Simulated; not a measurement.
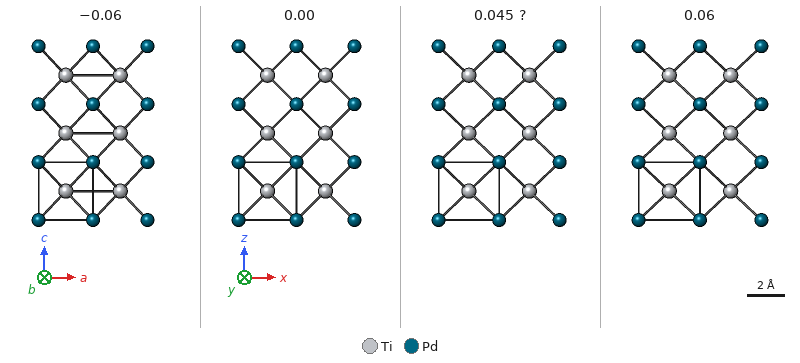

Energy scan for crystalline TiPd (Pm-3m), in which the cell is strained along x alone, with the atoms kept at their fractional coordinates. x, y and z are the Cartesian axes of the input. Style: ball-and-stick. Shown: the cell of the calculation, repeated 2 × 3 × 3 with one cell outlined, along the b axis.

These are results of an electronic-structure code, DFT PBEsol, scalar-relativistic, plane waves, PAW, not measurements. Set-up: plane-wave cutoff 420 eV; k-point mesh 16 × 16 × 16; occupations gaussian; smearing width 0.15 eV; no spin polarisation. Energies (free energies at the smearing named) are counted from the cell as listed in its source, which wasn't relaxed.

| strain | E − E(ref) (meV/atom) |
| --- | --- |
| −0.0600 | −19.9 |
| −0.0450 | −19.4 |
| −0.0300 | −15.8 |
| −0.0150 | −9.2 |
| 0.0000 | 0.0 |
| 0.0150 | 11.7 |
| 0.0300 | 25.9 |
| 0.0450 | ? |
| 0.0525 | 51.9 |
| 0.0600 | 61.6 |

### Estimate the missing energy from the other rows, and compare with the calculation.

A straight line between the two neighbours gives 43.2 meV/atom. A cubic through the four nearest rows (0.0150, 0.0300, 0.0525, 0.0600) gives, with Lagrange weights, (−0.0667)(11.7) + (0.3333)(25.9) + (1.0667)(51.9) + (−0.3333)(61.6) = 42.7 meV/atom. The calculation gives 42.6 meV/atom, so the cubic is 0.1 meV/atom too high and the straight line 0.6 meV/atom too high, as the curve bends upwards here.

The whole profile:

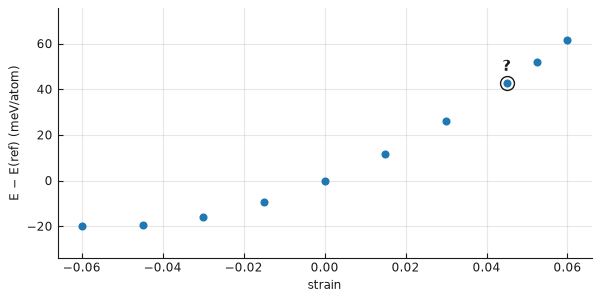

Run times: 10 of the runs behind this (PBEsol single point; inputs of 2 atoms) needed 7.8 to 16 s of wall time each (median 12 s), on one thread of Arm Neoverse V1. Launch command: `dft run input.yaml --threads 1 --pin off --max-ram 2560MiB --backend cpu --events-out ev --progress --plain --runs-dir out`. The hosts were shared with other jobs. The program was a development build.
